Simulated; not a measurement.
**Geometry relaxation of Rh (part 2 of 2)**

Rh (P-1, 3 atoms in the cell); DFT PBE, scalar-relativistic, plane waves, PAW, no spin polarisation; cutoff 420 eV, 8×4×40 k-mesh, Gaussian smearing of 0.1 eV. The structure derives from a Materials Project entry. It belongs to a series of runs on one base structure; here: film's bulk on the substrate's plane, third vector and atoms relaxed.

Geometry of the input (Å; fractional positions):
```
4.6433  0.0000  0.0000
0.0000  11.0172  0.0000
2.3217  1.1017  0.8366
Rh 0.3333  0.6667  0.0000
Rh 0.6667  0.3333  0.0000
Rh 0.0000  0.0000  0.0000
```

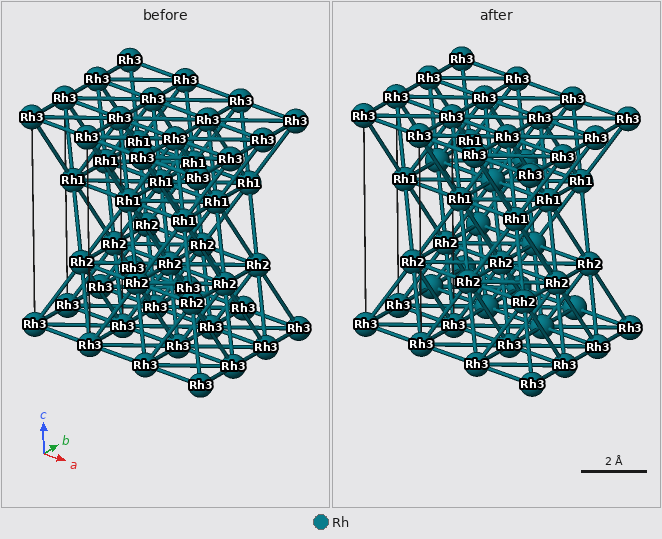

Fig. 1: Before (left) and after (right) the relaxation, at one scale (ball-and-stick view of the reduced cell, repeated 3 × 3 × 1, seen slightly off an axis). No atom moves by more than 0.005 Å relative to the cell. Cell: a 2.703 → 2.708 Å (+0.2 %), b 2.703 → 2.699 Å (−0.1 %), c 6.680 → 6.729 Å (+0.7 %), β 92.1° → 91.6°. Volume +0.9 %. Among the contacts that change: Rh1–Rh2 2.652 → 2.679 Å, Rh1–Rh1 2.703 → 2.708 Å. The space group, which depends on the tolerance, stays P-1 (No. 2). The energy falls by 2.2 meV per atom in 3 geometry steps. All forces vanish by symmetry, so only the cell relaxes. Pressure: −2.85 GPa at the start and −5.10 GPa at the end. A last SCF at the same geometry on a re-selected plane-wave basis shifts the energy by −0.1 meV per atom. (Atoms are counted from 1 in the order of the input.)

```
basis re-selected at this cell: Δ(F+E_penalty+E_count) = -2.530e-4 eV, ΔP = -0.003 GPa vs the last step (what re-selecting the basis moved, of the pressure what is left beyond the Pulay correction that the steps carried, after the strain that the cell walked since its last selection, with what the two solves' SCF thresholds leave and, on support functions, any second-order correction that the steps lacked; it is no measure of the basis error at this ecutwfc). This SCF's stress stands 2.68e-3 GPa from its target on what of the cell is left free (relax.cell.stress_tol is 1.00e-1 GPa) and its largest allowed force component is 7.29e-29 eV/Å (relax.f_tol is 1.00e-2 eV/Å): within both
SCF converged after 8 iterations
Free energy (F): -19208.569993 eV
Harris-Foulkes:  -19208.569993 eV  (|F-HF|=3.64e-12)
Internal energy: -19208.547771 eV  (E = F + TS)
E sigma→0 (E₀):  -19208.558882 eV
Entropy (-TS):   -0.022222 eV (-7.407 meV/atom)
Fermi energy:    21.091414 eV
--- Per-component energies (eV) ---
  E_band       = -312.571219
  E_kinetic    = 1716.327921
  E_local      = -4861.894679  (includes V_loc(G=0)·N_el)
  E_nonlocal   = 1063.929376
  E_hartree    = 1708.031172
  E_xc         = -664.345921
  E_vxc        = -833.857525  (∫ρ·V_xc dr)
  E_paw        = -10760.616776  (= ΣΔE_a)
  E_vpaw       = -813.141275  (= ΣTr[D̂ρ^β])
  E_aug_tail   = 0.002620  (compensation charges beyond the density's cutoff)
  E_ewald      = -7409.981482
  E_smearing   = -0.022222  (= −TS)
  E_closure    = -0.000000  (closes the sum)
  Σ components = -19208.569993   (vs F -19208.569993, Δ=0.00e0)
--- Forces (eV/Å), atoms counted from 1 ---
  atom   1  Rh     0.00000000     0.00000000     0.00000000
  atom   2  Rh     0.00000000    -0.00000000    -0.00000000
  atom   3  Rh     0.00000000     0.00000000     0.00000000
  max |Σ_I F_I| component: 1.09e-28 eV/Å
--- Stress (GPa, compression-positive) ---
       -0.080588      -1.293992       0.002743
       -1.293992     -15.230311       0.041877
        0.002743       0.041877       0.000859
  P = ⅓ Tr σ = -5.1033 GPa (-51.033 kbar)
--- Band table (eV; the first three rows and the last of 644) ---
  k-point 0: bands = ["-57.6360", "-57.5671", "-57.5671", "-25.6288", "-25.6288", "-25.2501", "-25.2501", "-25.1902", "-25.1902", "-25.1731", "-25.1534", "-25.1442", "13.4775", "15.4748", "15.4748", "17.8153", "18.1707", "18.1707", "18.4339", "18.4512", "18.6650", "18.6650", "19.2266", "19.2266", "19.8912", "20.4887", "20.7743", "20.7743", "20.9965", "20.9965", "32.9785"]
  k-point 1: bands = ["-57.6319", "-57.5811", "-57.5541", "-25.7095", "-25.5263", "-25.2727", "-25.2312", "-25.1956", "-25.1952", "-25.1798", "-25.1713", "-25.1554", "13.6460", "15.4316", "15.4940", "17.9021", "18.0605", "18.2047", "18.3266", "18.3387", "18.5117", "18.5888", "18.8243", "19.8551", "19.9130", "20.3966", "20.4251", "20.7743", "21.1417", "21.7296", "31.3261"]
  k-point 2: bands = ["-57.6202", "-57.5936", "-57.5440", "-25.7534", "-25.4240", "-25.2975", "-25.2432", "-25.2214", "-25.2119", "-25.2030", "-25.1997", "-25.1652", "14.1273", "15.2653", "15.5778", "17.6126", "17.8816", "18.0605", "18.1388", "18.3691", "18.6220", "18.7100", "19.0145", "19.8670", "19.9403", "19.9722", "20.1846", "20.8265", "21.4903", "23.0089", "29.9283"]
  k-point 643: bands = ["-57.5417", "-57.5417", "-57.5035", "-25.7476", "-25.6948", "-25.6948", "-25.4444", "-25.3901", "-25.3165", "-25.3165", "-25.2848", "-25.2848", "15.1979", "15.5428", "15.9597", "15.9597", "17.6778", "17.6778", "18.7812", "18.7812", "18.9620", "18.9620", "21.5570", "21.7138", "21.7138", "21.8672", "22.2216", "24.4062", "24.4062", "24.8001", "29.2626"]
--- Relaxed structure (4 steps of the walk, 4 accepted, 1 SCFs on fresh bases) ---
  F+E_penalty+E_count = -19208.56999251 eV   max|allowed force component| = 7.293e-29 eV/Å   (the final SCF, on the basis selected at the relaxed cell)
  cell:  # Å, volume = 43.1819 Å³
    - [4.643296859048546, -1.6314809468965754e-5, -0.013822352987713917]
    - [-3.8710302941581394e-5, 11.017212550712232, -0.026007666858476237]
    - [2.319154179779489, 1.0997382198140682, 0.8346198117796888]
  atoms:
    - { symbol: Rh, position: [0.3333333333333333, 0.6666666666666665, 0.0] }
    - { symbol: Rh, position: [0.6666666666666666, 0.33333333333333326, -3.469446951953614e-18] }
    - { symbol: Rh, position: [-6.544777038730842e-35, -2.0463324030904997e-35, 2.0463324031090737e-34] }
```

Trajectory as extended XYZ (Å, eV, eV/Å), 5 frames, from step=1 to step=5
```
3
Lattice="4.6433 0.0000 0.0000 0.0000 11.0172 0.0000 2.3217 1.1017 0.8366" Properties=species:S:1:pos:R:3:forces:R:3 step=1 energy=-19208.56309 pressure_GPa=-2.85
Rh    1.5478    7.3448    0.0000    0.0000   0.0000   0.0000
Rh    3.0955    3.6724    0.0000    0.0000   0.0000   0.0000
Rh    0.0000    0.0000    0.0000    0.0000   0.0000   0.0000
3
Lattice="4.6433 -0.0000 -0.0189 -0.0001 11.0172 -0.0314 2.3182 1.0993 0.8366" Properties=species:S:1:pos:R:3:forces:R:3 step=2 energy=-19208.56718 pressure_GPa=-6.49
Rh    1.5477    7.3448   -0.0273    0.0000   0.0000   0.0000
Rh    3.0955    3.6724   -0.0231    0.0000   0.0000   0.0000
Rh    0.0000    0.0000    0.0000    0.0000   0.0000   0.0000
3
Lattice="4.6433 -0.0000 -0.0141 -0.0000 11.0172 -0.0257 2.3191 1.0998 0.8348" Properties=species:S:1:pos:R:3:forces:R:3 step=3 energy=-19208.56972 pressure_GPa=-5.18
Rh    1.5477    7.3448   -0.0218    0.0000   0.0000   0.0000
Rh    3.0955    3.6724   -0.0180    0.0000   0.0000   0.0000
Rh    0.0000    0.0000    0.0000    0.0000   0.0000   0.0000
3
Lattice="4.6433 -0.0000 -0.0138 -0.0000 11.0172 -0.0260 2.3192 1.0997 0.8346" Properties=species:S:1:pos:R:3:forces:R:3 step=4 energy=-19208.56974 pressure_GPa=-5.10
Rh    1.5477    7.3448   -0.0219    0.0000   0.0000   0.0000
Rh    3.0955    3.6724   -0.0179    0.0000   0.0000   0.0000
Rh    0.0000    0.0000    0.0000    0.0000   0.0000   0.0000
3
Lattice="4.6433 -0.0000 -0.0138 -0.0000 11.0172 -0.0260 2.3192 1.0997 0.8346" Properties=species:S:1:pos:R:3:forces:R:3 step=5 energy=-19208.56999 pressure_GPa=-5.10
Rh    1.5477    7.3448   -0.0219    0.0000   0.0000   0.0000
Rh    3.0955    3.6724   -0.0179    0.0000   0.0000   0.0000
Rh    0.0000    0.0000    0.0000    0.0000   0.0000   0.0000
```

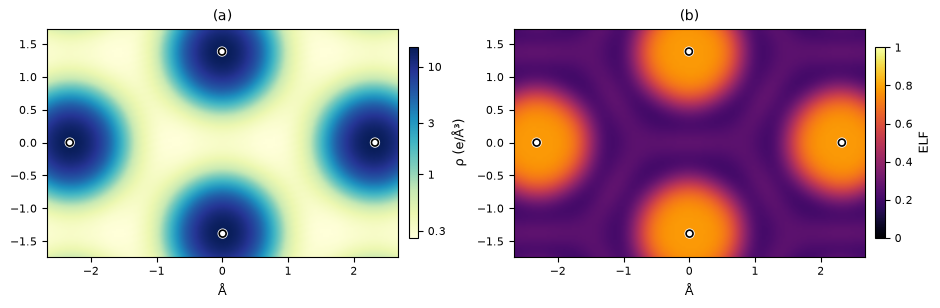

Fig. 2: (a) valence charge density (pseudo); (b) ELF on the (010) plane of the calculation cell. Circles mark the nuclei in the plane (Rh). The section cuts through Rh sites. Rh–Rh (2.70 Å): the density is about 0.35 e/Å³ at the midpoint; the ELF is about 0.25 at the midpoint; no localised pair between them. Rh–Rh (2.70 Å): ρ at the midpoint is about 0.35 e/Å³; the ELF is about 0.25 at the midpoint (no localised pair between them). Rh–Rh (2.77 Å): the density is about 0.33 e/Å³ at the midpoint; the ELF is about 0.25 at the midpoint; no shared electron pair. Away from the nuclei the density in this plane falls to 0.26 e/Å³ at its lowest. The strong features right at Rh lie inside the PAW spheres (semicore, d or f shells) and say nothing about bonding. The fields are those of the smooth PAW valence density.

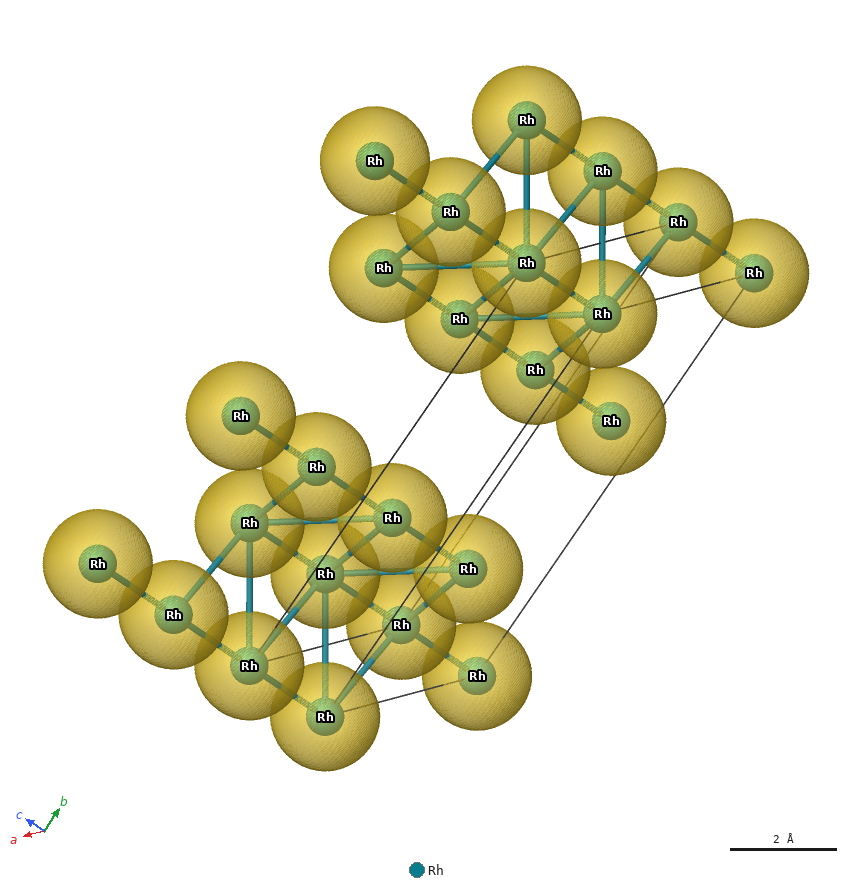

Fig. 3: Isosurface of the valence charge density (pseudo) at 0.6 e/Å³ (yellow), seen at an oblique angle. Sticks mark near contacts. The outline is the calculation cell. At this value the density breaks into separate islands; it holds about 80 % of the electrons treated as valence (semicore included). It is pinched off along the Rh–Rh (2.68 Å), Rh–Rh (2.72 Å), Rh–Rh (2.77 Å) and Rh–Rh (2.82 Å) contacts. On the grid the lowest density along these lines, outside the cores, is 0.37 e/Å³ (Rh–Rh, 2.68 Å), 0.35 e/Å³ (Rh–Rh, 2.72 Å), 0.32 e/Å³ (Rh–Rh, 2.77 Å) and 0.3 e/Å³ (Rh–Rh, 2.82 Å).

Summary

| quantity | value |
| --- | --- |
| outcome | converged |
| space group (tolerance 0.01 Å) | P-1 (2) |
| electrons treated | 51 |
| free energy | −19208.5700 eV |
| Fermi energy | 21.091 eV |
| gap on the k-point mesh | none (metallic) |
| pressure | −5.10 GPa |
| final volume | 43.18 Å³ |
| largest force (length of the vector) at the end | under 0.001 eV/Å |
| final cell | a = 4.643 Å, b = 11.017 Å, c = 2.699 Å, α = 66.00°, β = 30.87°, γ = 90.00° |
| wall time | 20 s (CPU time 2.4 min) |
| peak memory | 0.99 GiB |

Notes

The k-point mesh may be coarse for a cell of this size, so the results may not be converged.

Hardware used: 8 threads of Intel Xeon 6975P-C (Granite Rapids). The host was shared, and the program was a development build.
